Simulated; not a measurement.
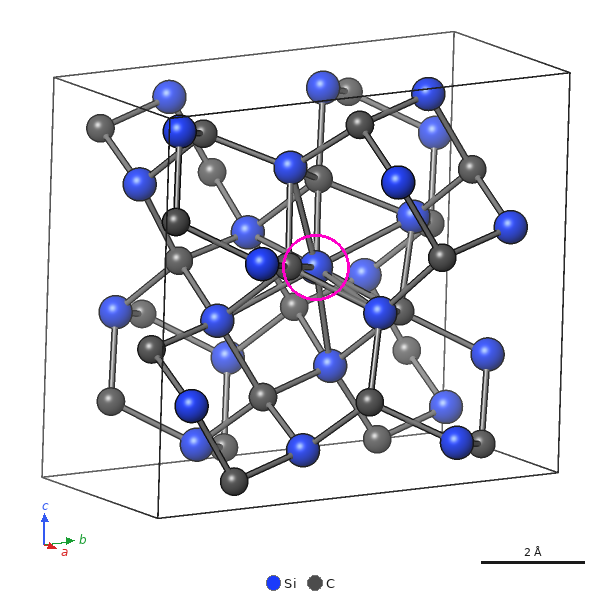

The structure above is drawn in ball-and-stick style and viewed slightly off an axis. Atoms at the boundary of the supercell (the box) are drawn once for each face, edge or corner they touch. The host is SiC, in a cell of 48 sites, and the cell carries a charge of +1. A ring marks the defect's site.

Question: Name the defect and give its surroundings.

Answer: An interstitial silicon atom. It is bonded to six Si and three C (about 2.3 Å to Si, 1.9 Å to C).

Level of theory and settings: DFT PBE, scalar-relativistic, plane waves, PAW, a basis cut at 420 eV, a 2×2×2 grid in reciprocal space, Gaussian smearing of 0.01 eV, collinear spins.

Question: Does the defect carry a magnetic moment?

Answer: Yes, a net moment of 0.5 μB per cell in this solution, though bands are partly filled on the k-mesh, so it needn't be a moment of the defect.

The atoms were relaxed in the host's cell with the program, DFT PBE, scalar-relativistic, plane waves, PAW.

The PBE relaxation behind this (49 atoms in its input) took 85 s of wall time on 4 threads of Arm Neoverse V1, with a peak memory of 1.6 GiB. The machine was shared, so the time is rough. The program was a development build.
